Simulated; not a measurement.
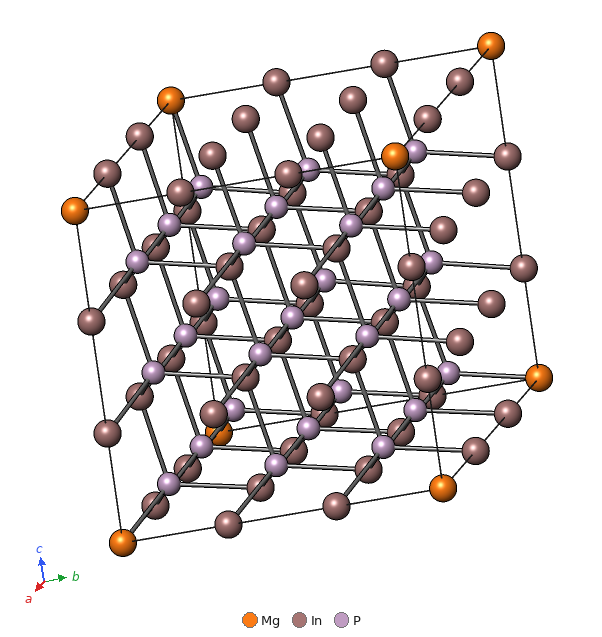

The image is a ball-and-stick drawing of a crystal, viewed slightly off an axis. The parallelepiped is the simulation cell.

- The solid is MgIn26P27.
- The cell has 54 atoms, namely 1 Mg, 26 In, 27 P.
- The Mg atoms are each bonded to four P in a tetrahedral arrangement. Each In atom has four P in a tetrahedral arrangement around it.
- The bonds build a three-dimensional framework.

The cell started as a structure listed in the Materials Project, repeated into a supercell with a point defect put in. The atoms were relaxed in a fixed cell with the program, DFT PBE, scalar-relativistic, plane waves, PAW.

Time and hardware: the PBE relaxation behind this (54 atoms in its input) took 2.7 min of wall time on 8 threads of AMD EPYC 9R45 (Zen 5), with a peak memory of 16 GiB. The host was shared, and the program was a development build.
